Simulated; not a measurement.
BaAgAs

```yaml
crystal:
  lattice:
    - [4.72099, 0.00000, 0.00000]
    - [-2.36049, 4.08849, 0.00000]
    - [0.00000, 0.00000, 9.34152]
  atoms:
    - { symbol: Ba, position: [0.00000, 0.00000, 0.00000] }
    - { symbol: Ba, position: [0.00000, 0.00000, 0.50000] }
    - { symbol: Ag, position: [0.33333, 0.66667, 0.75000] }
    - { symbol: Ag, position: [0.66667, 0.33333, 0.25000] }
    - { symbol: As, position: [0.33333, 0.66667, 0.25000] }
    - { symbol: As, position: [0.66667, 0.33333, 0.75000] }
```

Space group P6₃/mmc; changed on purpose from its base cell (volume × 1.06, shape and atoms relaxed); computed pressure about −2 GPa in this cell.

Level of theory: DFT PBE, scalar-relativistic, plane waves, PAW.

Core electrons are frozen (PAW), and the valence fields are smoothed inside the atomic spheres.

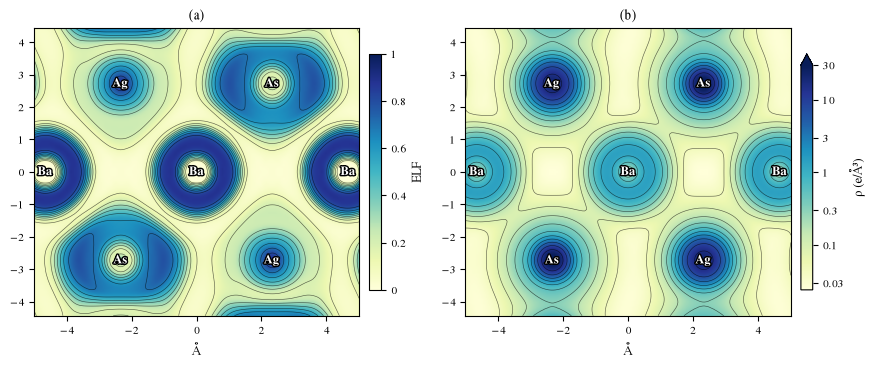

Figure 1. (a) electron localisation function; (b) valence charge density (pseudo) on the (110) plane of the conventional cell.

What do the fields say about this system?

The section cuts through Ba, Ag and As sites. Ba–Ag (3.59 Å): the density is about 0.08 e/Å³ at the midpoint; the ELF is about 0.05 at the midpoint; no localised pair shows between them. Ba–As (3.59 Å): ρ is about 0.09 e/Å³ halfway; the ELF peaks at about 0.70 in the valence shell of As, 1.2 Å from its nucleus, and drops to about 0.10 between the two atoms (no localised pair shows between them). Between the atoms the lowest density in this plane is 0.02 e/Å³. The features right at Ba and Ag lie inside the PAW spheres, where the map follows smoothed inner orbitals and isn't to be read closely.

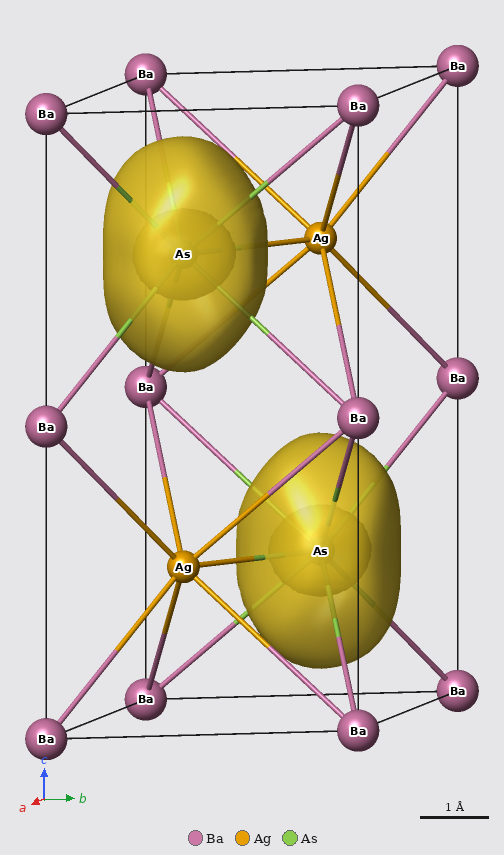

Figure 2. Isosurface of the ELF at 0.6 (yellow), seen slightly off an axis. Only the valence region is drawn (cores and ρ < 0.01 e/Å³ removed). Sticks mark near contacts.

What do the ELF domains correspond to?

At this value the surface marks out two regions wrapped around As (the valence shell of each), counted in one cell of 6 atoms. Regions shared between cells count once.


Ag–As (2.73 Å): the ELF is about 0.35 at the midpoint and 0.15 at its lowest between the atoms.

Metal or insulator at this level of theory?

It has no gap at the Fermi level at this level of theory.

Timing: the PBE fixed-volume relaxation behind this (6 atoms in its input) needed 74 s on one thread of Arm Neoverse V1. Command: `dft run input.yaml --threads 1 --pin off --max-ram 2560MiB --backend cpu --events-out ev --progress --plain --runs-dir out`. The host was shared, and the program was a development build.
